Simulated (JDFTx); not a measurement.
## Energy of In along an even scaling of the cell

System: In (I4/mmm, 1 atom in the cell).
Method: Kohn-Sham DFT of a periodic cell, PBE, PseudoDojo-SR-PBE-0.5-standard, no spin polarisation (JDFTx 1.7.0 (patched build)).

The 7 runs differ only in the geometry, by an even scaling of the cell at fixed fractional positions. The structure derives from an entry of the Crystallography Open Database.

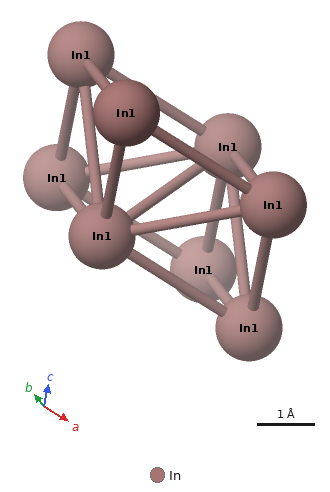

Figure 1. The structure of run 4 (ball-and-stick view of the cell of the calculation, seen slightly off an axis; atoms are numbered from 1 in the order of the input).

### Input of run 4
```
lattice \
   -3.0716931238     3.0716931238     3.0716931238 \
    3.0716931238    -3.0716931238     3.0716931238 \
    4.6746155145     4.6746155145    -4.6746155145
coords-type Lattice
ion In     0.0000000000     0.0000000000     0.0000000000 1

ion-species pseudo/In.upf
elec-cutoff 35
elec-ex-corr gga-PBE
kpoint-folding 11 11 11
elec-smearing Fermi 0.0018374661
elec-n-bands 12
electronic-SCF nIterations 100 energyDiffThreshold 1e-08
electronic-minimize nIterations 30 energyDiffThreshold 1e-7
forces-output-coords Cartesian

dump-name run.$VAR
dump End Ecomponents EigStats BandEigs Kpoints Forces Stress
```

Command:
```bash
jdftx -c 1 -i In.in -o In.out
```

Lattice vectors (Å) and fractional positions of run 4:
```
  -1.625470    1.625470    2.473700
   1.625470   -1.625470    2.473700
   1.625470    1.625470   -2.473700
In  0.000000  0.000000  0.000000
```

Run 2 differs from it as follows:
```diff
-   -3.0716931238     3.0716931238     3.0716931238 \
-    3.0716931238    -3.0716931238     3.0716931238 \
-    4.6746155145     4.6746155145    -4.6746155145
+   -3.0301786682     3.0301786682     3.0301786682 \
+    3.0301786682    -3.0301786682     3.0301786682 \
+    4.6114372899     4.6114372899    -4.6114372899
```

### Results, with one run withheld

| run | volume per atom (Å³) | free energy per atom, from the lowest run given (meV) | pressure (GPa) |
| --- | --- | --- | --- |
| 1 | 24.575 | 42.25 | 5.24 |
| 2 | 25.098 | ? | ? |
| 3 | 25.621 | 15.78 | 2.94 |
| 4 | 26.144 | 7.74 | 1.99 |
| 5 | 26.666 | 2.64 | 1.14 |
| 6 | 27.189 | 0.16 | 0.38 |
| 7 | 27.712 | 0.00 | −0.29 |

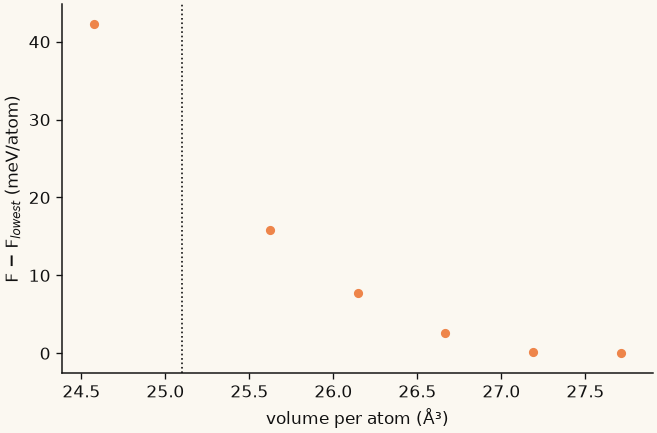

Figure 2. Free energy per atom of the runs given; the dotted line marks run 2.

Fit the runs given and predict run 2.

A cubic polynomial in V^(−2/3) (the Birch–Murnaghan form), fitted to the 6 runs given, misses them by under 0.01 meV per atom. With x = V^(−2/3) − 0.11312 Å⁻², it reads F = 6.0966 + 3824.5 x + 5.9101e+05 x² + 3.0918e+06 x³ (meV per atom). At run 2 it gives 27.15 meV per atom, and the run itself gives 27.14. The slope of the fit gives a pressure −dF/dV of 4.03 GPa there, and the run prints 4.02 GPa. The fit has its minimum at 27.486 Å³ per atom, where V d²F/dV² gives 35 GPa. Cell shape and fractional positions are held, so this is the stiffness under even scaling; the relaxed bulk modulus wasn't computed.

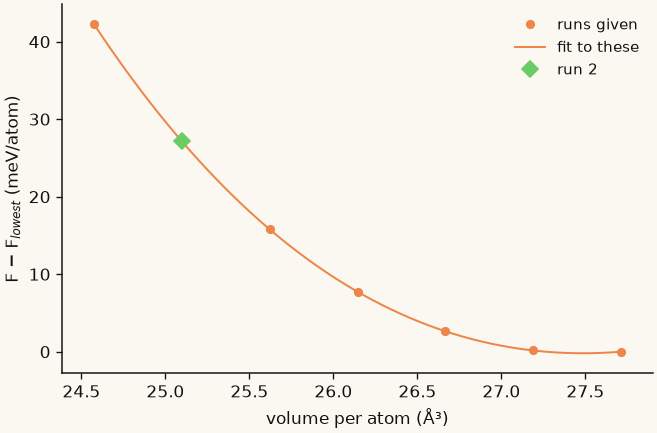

Figure 3. The fit and the withheld run.

### Some lines of the output (run 2)
```
[...]
unit cell volume = 169.369
     Etot =      -56.6645224448999087
        F =      -56.6646524028206642
	HOMO-LUMO gap: +0.003876
	Optical gap  : +0.004673 at state 101 ( [ +0.181818 -0.272727 -0.454545 ] spin 0 )
```

Run times: 7 timed runs behind this (PBE equation of state) took 70 to 72 s of wall time each (median 70 s), on one thread of Arm Neoverse V2. The hosts were shared with other jobs.
